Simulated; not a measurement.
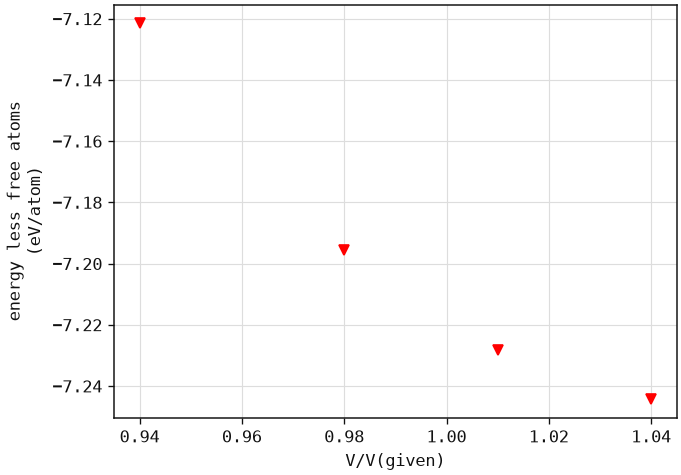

The picture above shows the energy less free atoms against V/V(given) for MoS₂, space group P6_3/mmc (No. 194).

Structure:
```
CELL_PARAMETERS angstrom
3.16100 0.00000 0.00000
-1.58050 2.73750 0.00000
0.00000 0.00000 12.29500
ATOMIC_POSITIONS crystal
Mo 0.33333 0.66667 0.25000
Mo 0.66667 0.33333 0.75000
S 0.33333 0.66667 0.62750
S 0.66667 0.33333 0.12750
S 0.33333 0.66667 0.87250
S 0.66667 0.33333 0.37250
```

Method: periodic Kohn-Sham DFT of a crystal at fixed atoms, scaled to the stated factor times the given cell; pressure positive in compression, energy less spherical unpolarised free atoms. Level: PBE.

```tsv
setting	value
method	all-electron LAPW
relativity	scalar
k mesh	10×10×3
occupations	Fermi–Dirac
smearing width	0.03 eV
basis error target	1 (meV/atom)
nucleus	Gaussian
```

V(given) is 17.73 Å³/atom.

From this curve and the settings, what does the calculation give for the pressure at the same points?

The pressure falls from 21.2 GPa at V/V(given) 0.94 to 2.6 GPa at 1.04.

| V/V(given) | pressure (GPa) |
| --- | --- |
| 0.94 | 21.2 |
| 0.98 | 12.6 |
| 1.01 | 7.2 |
| 1.04 | 2.6 |

Note: the volumes run don't bracket the minimum of the energy, so any equilibrium value is extrapolated; the atomic fractions, and in a volume scan the shape, are frozen while scaling, which makes layered, chain and framework solids too stiff.

Timing: 4 timed runs behind this (inputs of 6 atoms) took 34 to 35 s of wall time each, on 2 threads of Intel Xeon Platinum 8488C (Sapphire Rapids). Launch command: `dft run input.yaml --threads 2 --pin off --max-ram 6144MiB --backend cpu --events-out ev --progress --plain --runs-dir out`. The hosts were shared with other jobs. The program was a development build.
